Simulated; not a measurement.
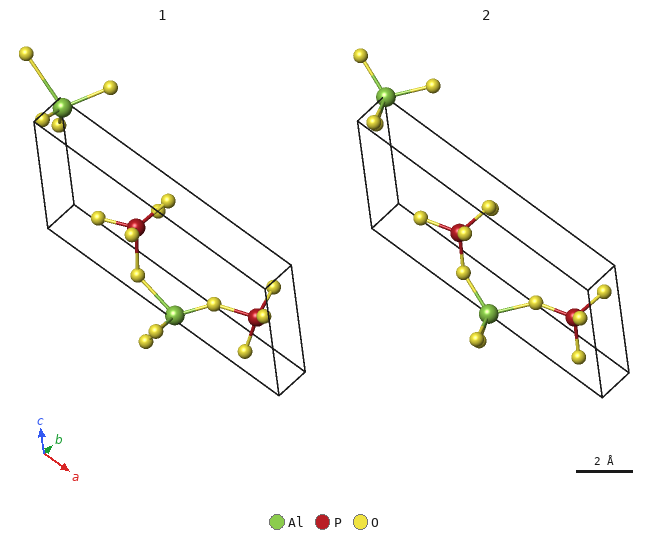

Two geometries of crystalline AlPO4 (built on the database structure type), drawn at one scale. One is the start of a relaxation, the other its converged end. Style: ball-and-stick. Shown: the cell of the calculation, slightly off an axis.

Computed with DFT, PBEsol, plane waves, PAW. Settings: plane-wave cutoff 420 eV; k-point mesh 2 × 4 × 6; occupations fermi dirac; smearing width 0.05 eV; no spin polarisation; cell and atoms relaxed; force threshold 0.01 eV/Å; at most 120 steps.

Which of the two is the end point?

Structure 2 is the relaxed one. Case: shaken. After 8 accepted moves (10 points after the start) the energy has fallen by 12.616 eV per cell of the calculation. The largest force component goes from 21 to 0.0011 eV/Å. The pressure goes from 17.60 to 0.01 GPa. At 2 points the geometry stayed and the basis and grid were re-selected for the new cell (energy shift of 5.7 meV per cell of the calculation at most each time). The largest move relative to the cell is that of an O atom, 0.41 Å along [3 2 1]. Largest moves by element: O 0.41 Å, Al 0.39 Å, P 0.28 Å. Cell: a 10.253 → 10.276 Å (+0.2 %), b 5.111 → 5.136 Å (+0.5 %), c 5.129 → 5.138 Å (+0.2 %), α 122.0° → 121.3°, β 120.8° → 121.3°, γ 87.5° → 87.7°. Volume +0.9 %. Some distances before and after: Al–O 2.337 → 1.744 Å, O–P 1.921 → 1.535 Å, Al–O 1.477 → 1.744 Å, O–P 1.290 → 1.534 Å. Among the angles between lasting bonds that change: O–P–O 79.7° → 108.9°, O–Al–O 139.2° → 111.7°, O–Al–O 88.8° → 111.6°. The space group (tolerance 0.01 Å) goes from P1 (No. 1) to I-4 (No. 82). Cost: 17 s on 1 × NVIDIA H100 80GB HBM3 with 2 threads of AMD EPYC 7R13 Processor (Zen 3), with other jobs on the host, peak memory 1.3 GiB.
